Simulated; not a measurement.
# From Hf to Ti

System: Hf (2 atoms in the cell).
Method of run 1: DFT PBEsol, scalar-relativistic, plane waves, PAW, no spin polarisation.
System of run 2: Ti (2 atoms in the cell).

On run 1: The structure was made by swapping elements on the sites of another compound; it need not be a known phase. On run 2: The structure derives from an entry of the Crystallography Open Database. Text and figures count atoms from 1; the logs count them from 0 in places.

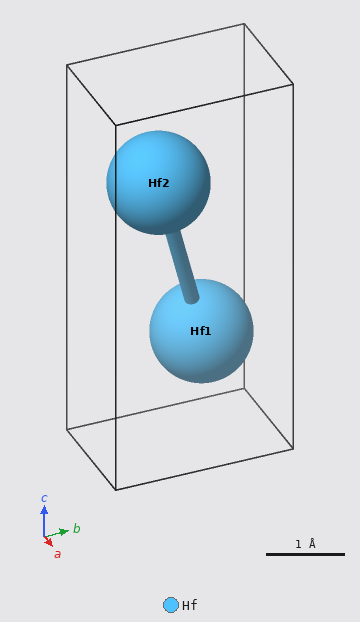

**Figure 1.** The input geometry (ball-and-stick view of the cell of the calculation, seen slightly off an axis; atoms are numbered from 1 in the order of the input). An atom can appear more than once, as a periodic image.

### Input file, run 1
```yaml
crystal:
  lattice:
    - [3.0870934832, 0.0, 0.0]
    - [-1.5435467416, 2.6735013803, 0.0]
    - [0.0, 0.0, 4.8864448651]
  atoms:
    - { symbol: Hf, position: [0.3333333333, 0.6666666667, 0.25] }
    - { symbol: Hf, position: [0.6666666667, 0.3333333333, 0.75] }
basis:
  ecutwfc: 420
kpoints:
  mp_grid: { grid: [6, 6, 4] }
hamiltonian:
  xc: pbesol
scf:
  occupations: { method: gaussian, width: 0.1 }
output:
  forces: true
  stress: true
  eigenvalues: true
```

Launched with:
```bash
dft run input.yaml --threads 1 --pin off --max-ram 2560MiB --backend cpu --events-out ev --progress --plain --runs-dir out
```

Hardware: 1 thread of Arm Neoverse V1, 24 GiB of memory available, shared host.

### Output, shortened to warnings, some set-up lines, iterations and results (run 1)
```
Basis set: ecut = 420 eV, 773 PW (Γ), exchange–correlation on 48×48×72 points (8 copies of the dense FFT grid, shifted against one another)
Symmetry: 24 space group operations
k-points: 21 of 144
Initial density: superposition of atomic densities (neutral atoms: chi_scale 0, normalization atom), corrected by the library's trained network
[...]
SCF iter   1: F=—  HF=-31195.956071 eV  |F-HF|=—  |Δ(HF+E_count)|=         —  Δρ=3.81e-3  dr2=2.92e-3  ethr=1.77e-3  ⟨swp⟩=4.5  Hψ=2227  notcnv=0
SCF iter   2: F=—  HF=-31195.956168 eV  |F-HF|=—  |Δ(HF+E_count)|=   9.71e-5  Δρ=2.04e-3  dr2=7.42e-4  ethr=5.62e-6  ⟨swp⟩=2.2  Hψ=1297  notcnv=0
SCF iter   3: F=—  HF=-31195.956302 eV  |F-HF|=—  |Δ(HF+E_count)|=   1.34e-4  Δρ=7.38e-4  dr2=1.43e-4  ethr=1.43e-6  ⟨swp⟩=2.2  Hψ=1101  notcnv=0
SCF iter   4: F=—  HF=-31195.956253 eV  |F-HF|=—  |Δ(HF+E_count)|=   4.89e-5  Δρ=1.67e-4  dr2=7.21e-6  ethr=2.75e-7  ⟨swp⟩=2.0  Hψ=1192  notcnv=0
SCF iter   5: F=—  HF=-31195.956265 eV  |F-HF|=—  |Δ(HF+E_count)|=   1.12e-5  Δρ=2.78e-5  dr2=1.64e-7  ethr=1.39e-8  ⟨swp⟩=2.0  Hψ=1192  notcnv=0
SCF iter   6: F=-31195.956265 eV  HF=-31195.956265 eV  |F-HF|=7.56e-9  |Δ(HF+E_count)|=   1.04e-7  Δρ=3.95e-6  dr2=3.70e-9  ethr=1.92e-10  ⟨swp⟩=7.2  Hψ=2914  notcnv=0
SCF 1 converged in 6 iterations: F = -31195.956265 eV  dr2 = 3.70e-9
SCF converged after 6 iterations
Free energy (F): -31195.956265 eV
Harris-Foulkes:  -31195.956265 eV  (|F-HF|=7.56e-9)
Internal energy: -31195.945555 eV  (E = F + TS)
E sigma→0 (E₀):  -31195.950910 eV
Entropy (-TS):   -0.010710 eV (-5.355 meV/atom)
Fermi energy:    22.199734 eV
--- Per-component energies (eV) ---
  E_band       = 198.806049
  E_kinetic    = 857.469156
  E_local      = -9594.047400  (includes V_loc(G=0)·N_el)
  E_nonlocal   = -2476.444529
  E_hartree    = 4557.360277
  E_xc         = -598.582507
  E_vxc        = -535.950289  (∫ρ·V_xc dr)
  E_paw        = -13616.748407  (= ΣΔE_a)
  E_vpaw       = 2833.058674  (= ΣTr[D̂ρ^β])
  E_aug_tail   = -0.000003  (compensation charges beyond the density's cutoff)
  E_ewald      = -10327.454326
  E_core_change = 2.502183  (= ΣΔE_core)
  E_smearing   = -0.010710  (= −TS)
  E_closure    = 0.000000  (closes the sum)
  Σ components = -31195.956265   (vs F -31195.956265, Δ=0.00e0)
--- Forces (eV/Å), atoms counted from 1 ---
  atom   1  Hf     0.00000000    -0.00000000     0.00000000
  atom   2  Hf     0.00000000     0.00000000     0.00000000
  max |Σ_I F_I| component: 1.11e-16 eV/Å
--- Stress (GPa, compression-positive) ---
        8.097034       0.000000       0.000000
        0.000000       8.097034       0.000000
        0.000000       0.000000       8.838427
  P = ⅓ Tr σ = 8.3442 GPa (83.442 kbar)
```

The input of run 2 differs as follows (lines with − go, lines with + come):
```diff
-    - [3.0870934832, 0.0, 0.0]
-    - [-1.5435467416, 2.6735013803, 0.0]
-    - [0.0, 0.0, 4.8864448651]
+    - [2.9499978604, 0.0, 0.0]
+    - [-1.4749989302, 2.5547730882, 0.0]
+    - [0.0, 0.0, 4.686]
-    - { symbol: Hf, position: [0.3333333333, 0.6666666667, 0.25] }
-    - { symbol: Hf, position: [0.6666666667, 0.3333333333, 0.75] }
+    - { symbol: Ti, position: [0.3333333333, 0.6666666667, 0.25] }
+    - { symbol: Ti, position: [0.6666666667, 0.3333333333, 0.75] }
```

What does this change do to the results?

The total energies belong to different systems, so their difference says nothing on which is more stable or more accurate. The pressure goes from 8.34 to −5.85 GPa. The volume per atom goes from 20.16 to 17.66 Å³. The number of SCF iterations is the same. The plane waves at Γ go from 773 to 687.

### Output, shortened to warnings, some set-up lines, iterations and results (run 2)
```
Basis set: ecut = 420 eV, 687 PW (Γ), exchange–correlation on 40×40×64 points (8 copies of the dense FFT grid, shifted against one another)
Symmetry: 24 space group operations
k-points: 21 of 144
Initial density: superposition of atomic densities (neutral atoms: chi_scale 0, normalization atom), corrected by the library's trained network
[...]
SCF iter   1: F=—  HF=-4947.753520 eV  |F-HF|=—  |Δ(HF+E_count)|=         —  Δρ=7.87e-3  dr2=1.61e-2  ethr=1.77e-3  ⟨swp⟩=3.7  Hψ=1355  notcnv=0
SCF iter   2: F=—  HF=-4947.748974 eV  |F-HF|=—  |Δ(HF+E_count)|=   4.55e-3  Δρ=3.57e-3  dr2=3.45e-3  ethr=6.73e-5  ⟨swp⟩=2.0  Hψ=577  notcnv=0  defer=2
SCF iter   3: F=—  HF=-4947.748085 eV  |F-HF|=—  |Δ(HF+E_count)|=   8.89e-4  Δρ=2.97e-4  dr2=9.21e-6  ethr=1.44e-5  ⟨swp⟩=3.0  Hψ=598  notcnv=0  defer=2
SCF iter   4: F=—  HF=-4947.748079 eV  |F-HF|=—  |Δ(HF+E_count)|=   6.01e-6  Δρ=5.22e-5  dr2=4.05e-7  ethr=3.84e-8  ⟨swp⟩=2.0  Hψ=557  notcnv=0  defer=2
SCF iter   5: F=-4947.748080 eV  HF=-4947.748080 eV  |F-HF|=2.23e-8  |Δ(HF+E_count)|=   1.22e-7  Δρ=1.44e-5  dr2=5.10e-8  ethr=1.69e-9  ⟨swp⟩=2.2  Hψ=584  notcnv=0  defer=2
SCF iter   6: F=-4947.748080 eV  HF=-4947.748080 eV  |F-HF|=1.97e-9  |Δ(HF+E_count)|=   4.12e-9  Δρ=4.33e-6  dr2=4.67e-9  ethr=2.13e-10  ⟨swp⟩=2.3  Hψ=1051  notcnv=0
SCF 1 converged in 6 iterations: F = -4947.748080 eV  dr2 = 4.67e-9
SCF converged after 6 iterations
Free energy (F): -4947.748080 eV
Harris-Foulkes:  -4947.748080 eV  (|F-HF|=1.97e-9)
Internal energy: -4947.729631 eV  (E = F + TS)
E sigma→0 (E₀):  -4947.738855 eV
Entropy (-TS):   -0.018449 eV (-9.224 meV/atom)
Fermi energy:    13.063904 eV
--- Per-component energies (eV) ---
  E_band       = -321.870393
  E_kinetic    = 543.238955
  E_local      = -1644.665357  (includes V_loc(G=0)·N_el)
  E_nonlocal   = 18.617375
  E_hartree    = 671.901522
  E_xc         = -192.874099
  E_vxc        = -242.302427  (∫ρ·V_xc dr)
  E_paw        = -2044.705757  (= ΣΔE_a)
  E_vpaw       = -340.559369  (= ΣTr[D̂ρ^β])
  E_aug_tail   = 0.000232  (compensation charges beyond the density's cutoff)
  E_ewald      = -2299.521270
  E_core_change = 0.278769  (= ΣΔE_core)
  E_smearing   = -0.018449  (= −TS)
  E_closure    = 0.000000  (closes the sum)
  Σ components = -4947.748080   (vs F -4947.748080, Δ=0.00e0)
--- Forces (eV/Å), atoms counted from 1 ---
  atom   1  Ti     0.00000000    -0.00000000     0.00000000
  atom   2  Ti    -0.00000000     0.00000000     0.00000000
  max |Σ_I F_I| component: 3.70e-17 eV/Å
--- Stress (GPa, compression-positive) ---
       -6.019648      -0.000000       0.000000
       -0.000000      -6.019648       0.000000
        0.000000       0.000000      -5.520190
  P = ⅓ Tr σ = -5.8532 GPa (-58.532 kbar)
```

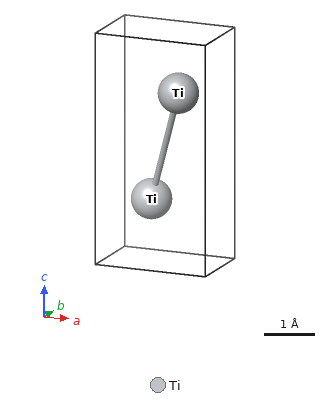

**Figure 2.** The input structure of run 2 (ball-and-stick view of the cell of the calculation, seen slightly off an axis). An atom can appear more than once, as a periodic image.

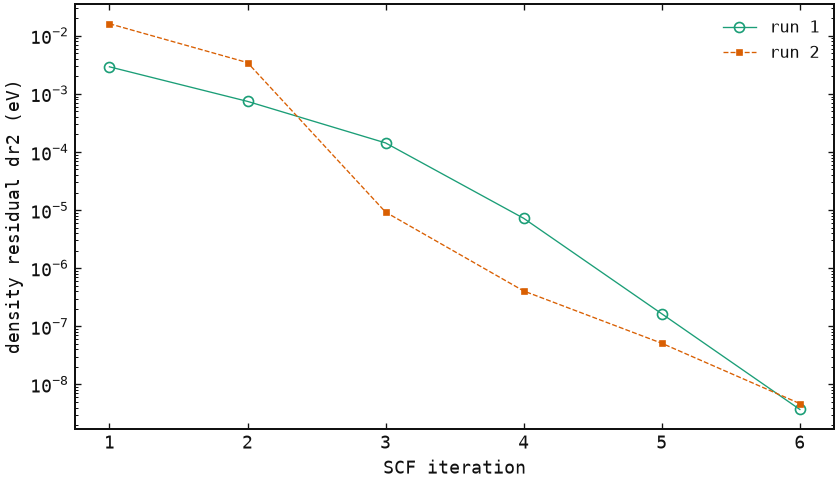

**Figure 3.** Convergence of the two runs: density residual dr2 against the SCF iteration. Run 1 takes 6 iterations in all, and run 2 takes 6.

### The two runs side by side

| quantity | run 1 | run 2 |
| --- | --- | --- |
| outcome | converged | converged |
| free energy per atom (eV) | −15597.9781 | −2473.8740 |
| energy per atom, smearing taken to zero (eV) | −15597.9755 | −2473.8694 |
| gap on the mesh (eV) | 0.00 | 0.00 |
| pressure (GPa) | 8.34 | −5.85 |
| volume per atom (Å³) | 20.16 | 17.66 |
| largest force (eV/Å) | 0.000 | 0.000 |
| SCF iterations | 6 | 6 |
| irreducible k-points | 21 | 21 |
| plane waves at Γ | 773 | 687 |
| wall time (shared host) | 1.7 s | 0.9 s |

For run 1: Spin–orbit coupling is left out, which matters for Hf. The cell is under a pressure of 8.3 GPa at this level, so it is not at its volume of zero pressure. For run 2: The cell is under a tension of 5.9 GPa at this level, so it is not at its volume of zero pressure.
